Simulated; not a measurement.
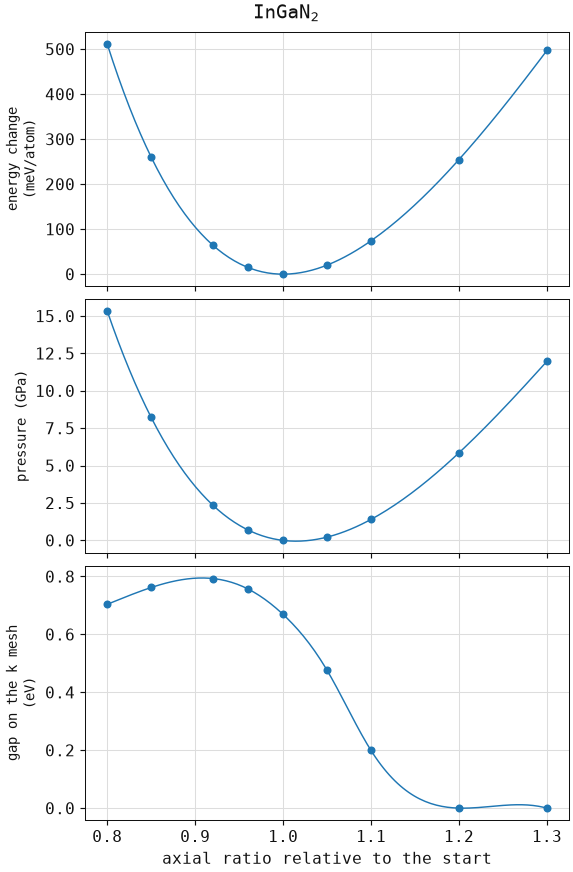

Energy change, pressure and gap on the k mesh against relative axial ratio for InGaN₂, space group P3m1 (No. 156).

The energy change is 511 meV/atom at relative axial ratio 0.80 and 497 meV/atom at 1.30; the lowest computed point is at relative axial ratio 1.00 (0 meV/atom), and no other minimum shows. The pressure goes from 15.3 GPa at relative axial ratio 0.80 to 12.0 GPa at 1.30, not monotonically, with a low of 0.0 GPa at 1.00. The gap on the k mesh is zero at relative axial ratio 1.20 and 1.30 and open elsewhere, at most 0.793 eV at 0.92.

How it was computed, with an electronic-structure code: deformation of a crystal at fixed volume, lengths along the axis scaled against those across it, fractional coordinates fixed, by plane-wave density functional theory with PAW datasets, free energies less that of the undisturbed cell, pressure positive in compression; scalar-relativistic. Level: r2SCAN, no spin polarisation.

wave cutoff 500 eV; k mesh 12×12×6; occupations Gaussian; smearing width 0.05 eV; k shift (0, 0, 0) (mesh steps); start relaxed; path axial; axis direction (0, 0, 1) (Cartesian unit vector).

The given structure:
```
CELL_PARAMETERS angstrom
3.35937 0.00000 0.00000
-1.67969 2.90930 0.00000
0.00000 0.00000 5.50489
ATOMIC_POSITIONS crystal
In 0.00000 0.00000 0.99764
Ga 0.66667 0.33333 0.49549
N 0.66667 0.33333 0.14619
N 0.00000 0.00000 0.60229
```

Keep in mind: gap closes along the scan on a mesh chosen for the insulator; the atomic fractions, and in a volume scan the shape, are frozen while scaling, which makes layered, chain and framework solids too stiff.

Timing: 9 of the runs behind this (r2SCAN single point; inputs of 4 atoms) needed 19 to 25 s of wall time each (median 20 s), on one thread of AMD EPYC 7R43 (Zen 3). Launch command: `dft run input.yaml --threads 1 --pin off --max-ram 2560MiB --backend cpu --events-out ev --progress --plain --runs-dir out`. The hosts were shared, and the program was a development build.
